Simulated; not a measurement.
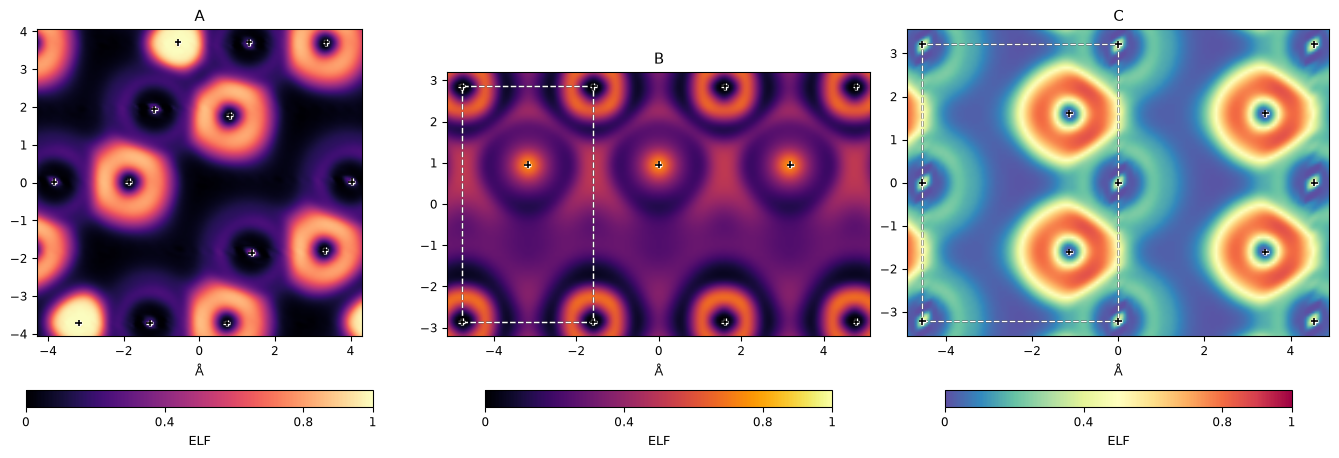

The electron localisation function of 3 systems, each on a plane through atoms (crosses mark nuclei in the plane).

The calculation used an electronic-structure code, DFT PBE, scalar-relativistic, plane waves, PAW.

System 1: Ga16HN16 (cell charge −1, with a compensating background) (cell with a defect), the (011̄) plane of the calculation cell. 

```
Ga N H
1.0
    -4.54848    4.54848    4.54848
     4.54848   -4.54848    4.54848
     4.54848    4.54848   -4.54848
Ga N H
16 16 1
Cartesian
  4.5385 0.0178 4.5385
  0.0524 2.2218 2.2218
  4.5385 4.5385 0.0178
  2.2842 2.2842 4.5663
  4.5663 2.2842 2.2842
  2.2842 -0.0100 6.8049
  2.2842 6.8049 -0.0100
  0.0178 4.5385 4.5385
  2.2842 4.5663 2.2842
  -0.0100 2.2842 6.8049
  0.0524 0.0524 0.0524
  2.2218 2.2218 0.0524
  -0.0100 6.8049 2.2842
  2.2218 0.0524 2.2218
  6.8049 2.2842 -0.0100
  6.8049 -0.0100 2.2842
  -1.1371 5.6856 1.1371
  -1.1226 3.3968 3.3968
  -1.1371 1.1371 5.6856
  5.6856 -1.1371 1.1371
  3.4259 3.4259 3.4259
  1.1371 1.1371 7.8720
  1.1371 7.8720 1.1371
  3.4991 1.1371 1.1371
  5.6856 1.1371 -1.1371
  3.3968 -1.1226 3.3968
  7.8720 1.1371 1.1371
  1.1371 3.4991 1.1371
  3.3968 3.3968 -1.1226
  1.1371 1.1371 3.4991
  1.1371 -1.1371 5.6856
  1.1371 5.6856 -1.1371
  1.1371 1.1371 1.1371
```

System 2: GaN, the (110) plane of the conventional cell. Space group F-43m; a cell that goes back to a database of computed crystals (as listed there, or changed since), not necessarily the ambient phase.

System 3: TiNi, the (110) plane of the conventional cell. Space group P-6m2; started from the tungsten carbide_187 prototype, which need not be the ambient phase; computed without spin polarisation.

```yaml
crystal:
  lattice:
    - [3.29976, 0.00000, 0.00000]
    - [-1.64988, 2.85768, 0.00000]
    - [0.00000, 0.00000, 3.18617]
  atoms:
    - { symbol: Ti, position: [0.00000, 0.00000, 0.00000] }
    - { symbol: Ni, position: [0.66667, 0.33333, 0.50000] }
```

**Which map belongs to which system?**

Panel A is system 1, Ga16HN16: the plane holds Ga, N and H. Ga–H (1.88 Å): the ELF climbs to about 1 towards the hydrogen. Panel B is system 3, TiNi: the plane holds Ti and Ni. Ti–Ni (2.48 Å): the ELF is about 0.25 at the midpoint; no shared electron pair shows on this line. Panel C is system 2, GaN: the plane holds Ga and N. Ga–N (1.97 Å): the ELF peaks at about 0.85 in the valence shell of N, 0.7 Å from its nucleus, and is about 0.45 at the midpoint.

Wall-clock times: PBE cell relaxation (2 runs, 2 atoms), 12 to 72 s each on one thread; PBE relaxation (33 atoms), 44 s on 4 threads. They ran on Arm Neoverse V2 (where recorded). Launch command of the longest: `dft run input.yaml --threads 1 --pin off --max-ram 2560MiB --backend cpu --events-out ev --progress --plain --runs-dir out`. This isn't a like-for-like benchmark. Some hosts were shared, so the times are rough. The program was a development build.
